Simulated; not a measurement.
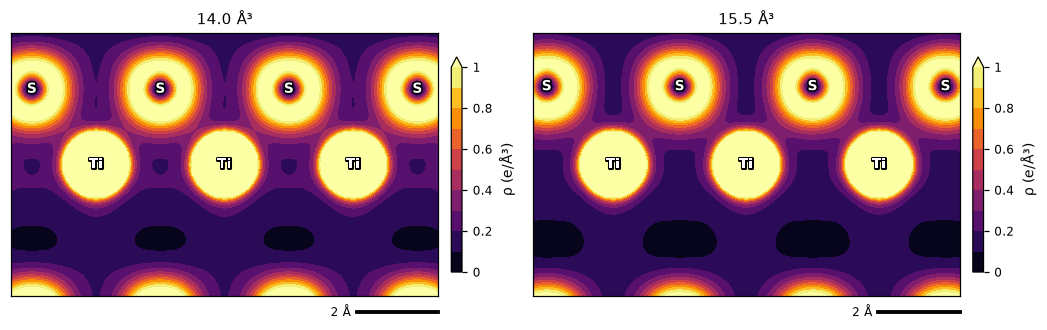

TiS. The valence pseudo-density of cells scaled evenly to different volumes (given per atom above each panel), on the (110) plane of each (indices in the axes of the cell below), at one length scale and on one colour scale.

A structure from a database of computed crystals, not necessarily the ambient phase.

Computed with Kohn-Sham DFT of a periodic cell, HSE06, built-in PAW.

The density is the valence pseudo-density of a PAW calculation; it isn't the true density close to the nuclei.

The largest cell:

```cif
data_structure
_symmetry_space_group_name_H-M 'P 1'
_symmetry_Int_Tables_number 1
_cell_length_a 3.3102
_cell_length_b 3.3102
_cell_length_c 3.2594
_cell_angle_alpha 90.000
_cell_angle_beta 90.000
_cell_angle_gamma 120.000
_cell_volume 30.93
loop_
_atom_site_label
_atom_site_type_symbol
_atom_site_fract_x
_atom_site_fract_y
_atom_site_fract_z
_atom_site_occupancy
Ti1 Ti 0.66667 0.33333 0.00000 1
S1 S 0.00000 0.00000 0.50000 1
```

| volume (Å³/atom) | Ti–S contact in the plane (Å) | ρ at its midpoint (e/Å³) | pressure (GPa) | 
| --- | --- | --- | --- |
| 13.98 | 2.428 | 0.428 | 6.1 | 
| 14.27 | 2.445 | ? | ? | 
| 15.46 | 2.512 | 0.370 | −9.3 | 

Question: Estimate the missing row, and compare with the calculation.

Answer: Over the known rows ln ρ falls by 1.73 per Å of Ti–S distance (the line through the two), which gives 0.416 e/Å³ at 2.445 Å; the calculation gives 0.416 e/Å³. For the pressure, a straight line in volume between the neighbouring rows gives 3.1 GPa; the calculation gives 2.3, lower because pressure rises ever faster on compression.

Run times: 3 timed runs behind this (HSE06 single point; inputs of 2 atoms) took 16 to 19 s of wall time each, on one NVIDIA H100 GPU, with 2 threads of AMD EPYC 7R13 (Zen 3). The hosts were shared, so the times are rough. The program was a development build.
